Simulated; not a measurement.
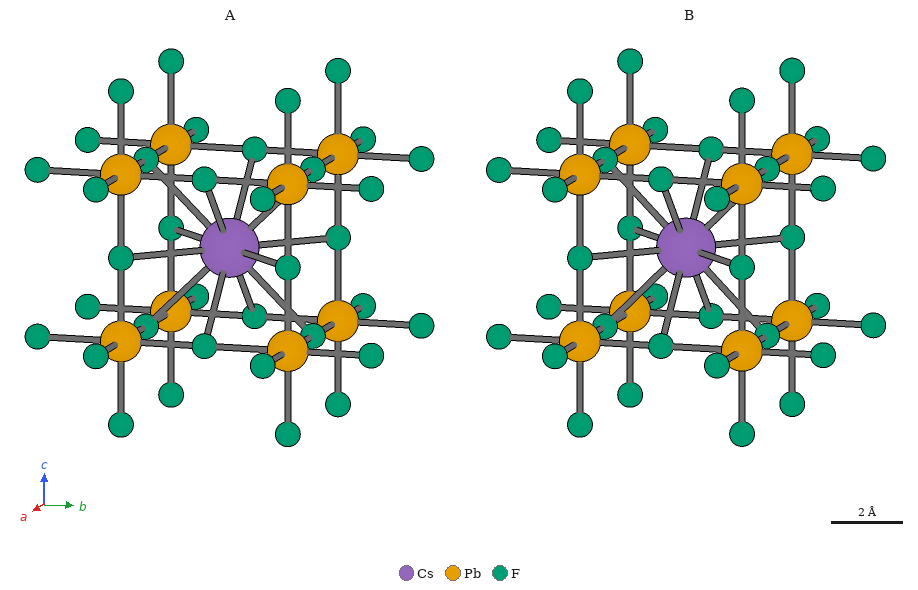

Two geometries of crystalline CsPbF3 (built on the measured structure type) at its r2SCAN-relaxed geometry: one is the relaxed structure, the other was perturbed away from it. Style: ball-and-stick. Shown: the cell of the calculation, slightly off an axis.

All numbers below come from an electronic-structure code, DFT, r2SCAN, plane waves, PAW. Settings: plane-wave cutoff 500 eV; k-point mesh 6 × 6 × 6; occupations fixed; no spin polarisation.

**Which is the distorted one, and what does the distortion cost?**

Structure A is the perturbed one. The cell is strained by +3.0 % along b and none across it (volume +2.9 %). The atoms were relaxed with r2SCAN under that strain, and this is a single point on that geometry. Some distances before and after: F–Pb 2.417 → 2.417 to 2.488 Å, Cs–F 3.418 → 3.418 to 3.469 Å. The space group (tolerance 0.01 Å) goes from Pm-3m (No. 221) to P4/mmm (No. 123). It costs 5.3 meV per atom. The pressure goes from 0.0 to −1.2 GPa. The principal stresses (compression positive) are −2.4 GPa along b and −0.6 GPa across it. All forces vanish by symmetry.

Of two timed runs behind this (r2SCAN single point; inputs of 5 atoms), the shorter took 3.5 s of wall time and the longer 6 s, on 4 threads of Arm Neoverse V1. The hosts were shared, so the times are rough. The program was a development build.
